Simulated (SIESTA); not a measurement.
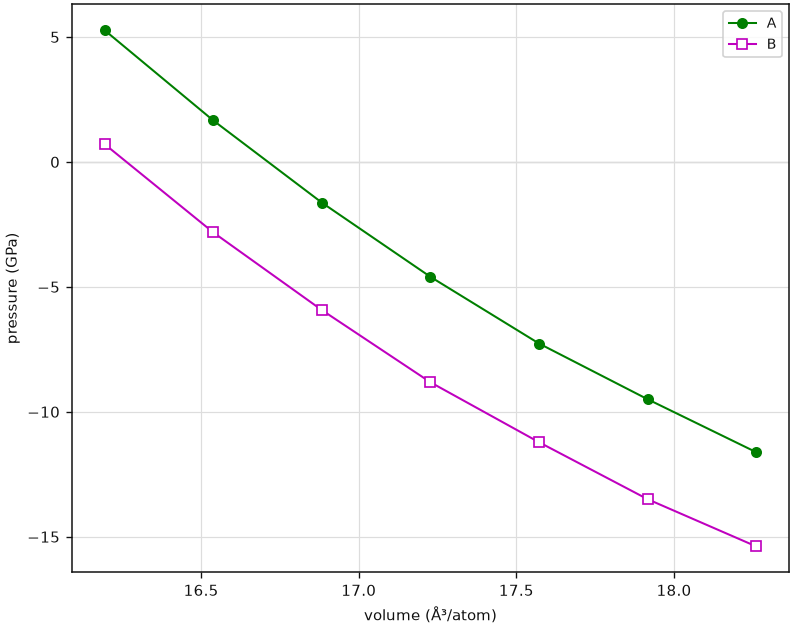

The picture above shows the pressure against volume, with one curve for each functional, for TiAu (space group Pm-3m). The labels are replaced by letters. In alphabetical order the cases are: LDA; PBEsol.

Computed with SIESTA 5.4.2: DFT in numerical atomic orbitals with pseudopotentials, no spin polarisation; energies at scaled volumes of the given cell, shape and fractions fixed, counted from the fit's minimum, third-order Birch-Murnaghan fit. All runs: no spin polarisation.

- k mesh: 8×8×8
- occupations: Fermi–Dirac
- smearing width: 0.05 eV
- potentials: PseudoDojo 0.4 standard, converted to PSML, two zetas on semicore shells

**Which letter stands for which functional?**

A: PBEsol; B: LDA.

Caveats: mulliken charges of long orbitals; short basis over semicore shells; spin-orbit coupling left out, heavy elements.

Run times: 16 timed runs behind this (inputs of 2 atoms) took 54 s to 8.5 min of wall time each (median 70 s), on one thread of Arm Neoverse V1 or Arm Neoverse V2. The hosts were shared, so the times are rough.
